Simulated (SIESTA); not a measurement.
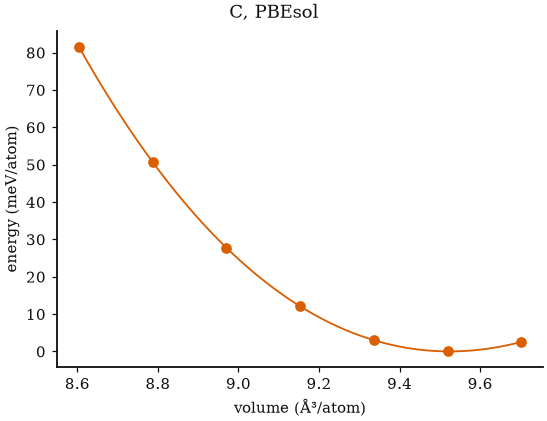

Plotted: energy against volume for C, space group C2/m (No. 12).

The given structure:
```cif
data_structure
_symmetry_space_group_name_H-M 'P 1'
_symmetry_Int_Tables_number 1
_cell_length_a 2.4565
_cell_length_b 2.4565
_cell_length_c 3.7645
_cell_angle_alpha 108.497
_cell_angle_beta 108.497
_cell_angle_gamma 60.003
_cell_volume 18.31
loop_
_atom_site_label
_atom_site_type_symbol
_atom_site_fract_x
_atom_site_fract_y
_atom_site_fract_z
_atom_site_occupancy
C1 C 0.16664 0.16664 0.99991 1
C2 C 0.83336 0.83336 0.00009 1
```

Calculation (SIESTA 5.4.2): DFT in numerical atomic orbitals with pseudopotentials, no spin polarisation; energies at scaled volumes of the given cell, shape and fractions fixed, counted from the fit's minimum, third-order Birch-Murnaghan fit. Level: PBEsol.

k mesh 13×13×8; occupations Fermi–Dirac; smearing width 0.05 eV; potentials PseudoDojo 0.4 standard, converted to PSML, two zetas on semicore shells; program settings basis DZP, mesh cutoff 500 Ry.

This calculation gives: equilibrium volume 9.52 Å³/atom and bulk modulus 252 GPa.

Now the level changes from PBEsol to LDA. What happens?

The equilibrium volume falls from 9.52 to 9.35 Å³/atom (−1.8 %) and the bulk modulus rises from 252 to 260 GPa (+3.2 %).

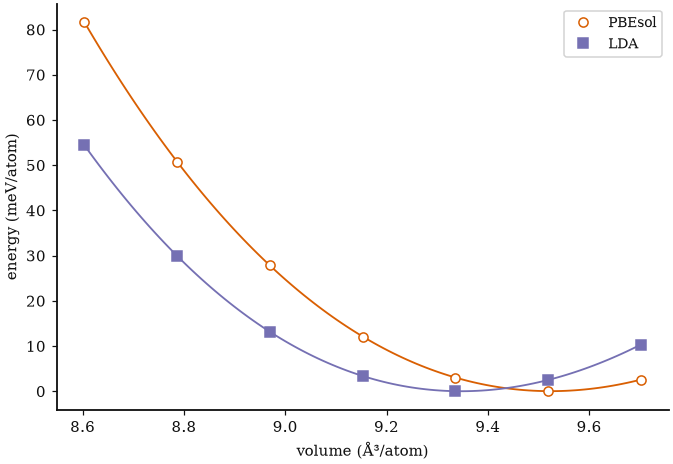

The two results together.

For both, limits of the calculation: mulliken charges mean little with such far-reaching orbitals; the atomic fractions, and in a volume scan the shape, are frozen while scaling, which makes layered, chain and framework solids too stiff.

V0 and the bulk modulus come from third-order Birch–Murnaghan fits.

Wall times with 2 atoms in the input: LDA single point (7 runs), 22 to 29 s each; PBEsol single point (7 runs), 23 to 29 s each; LDA equation of state, 2.9 min; PBEsol equation of state, 3.1 min. They ran on one thread of Arm Neoverse V1. This isn't a like-for-like benchmark. The hosts were shared with other jobs.
